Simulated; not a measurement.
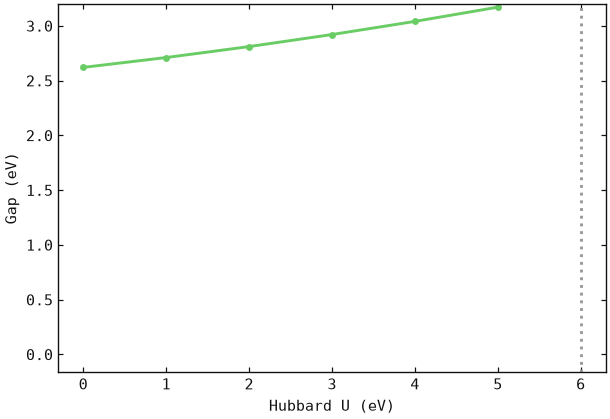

Band gap on the k mesh against U. One run is left out (dotted line).

System: TiO2, space group Pbcn (No. 60), 12 atoms in the cell; a = 4.55 Å, b = 5.52 Å, c = 4.91 Å, α = 90.00°, β = 90.00°, γ = 90.00°. A Hubbard U on Ti d is varied. Level of theory: PBE, built-in PAW, no spin polarisation, no spin-orbit coupling, 6×5×6 k mesh in the self-consistent step, 420 eV cutoff, Fermi-Dirac smearing of 0.05 eV.

| U (eV) | gap (eV) |
| --- | --- |
| 0 | 2.62 |
| 1 | 2.71 |
| 2 | 2.81 |
| 3 | 2.92 |
| 4 | 3.04 |
| 5 | 3.17 |

**Estimate the gap at U = 6 eV.**

A parabola through the gapped points gives 3.31 eV; the run gives 3.31 eV.

The gap goes from 2.62 eV at U = 0 eV to 3.31 eV at U = 6 eV. It grows by about 0.12 eV for each eV of U.

Odd divisions of the mesh miss points on the zone boundary, where band edges often lie, so the gap on the mesh can be too wide. The usual form of TiO2 is rutile or anatase. LDA, GGA and most meta-GGA functionals understate gaps. The size of a U depends on the program's projectors, so values don't carry over to other programs.

Run times: 7 timed runs behind this (inputs of 12 atoms) took 28 to 34 s of wall time each (median 33 s), on 4 threads of Arm Neoverse V1. Launch command: `dft run input.yaml --threads 4 --pin off --max-ram 11264MiB --backend cpu --events-out ev --progress --plain --runs-dir out`. The hosts were shared, so the times are rough. The program was a development build.
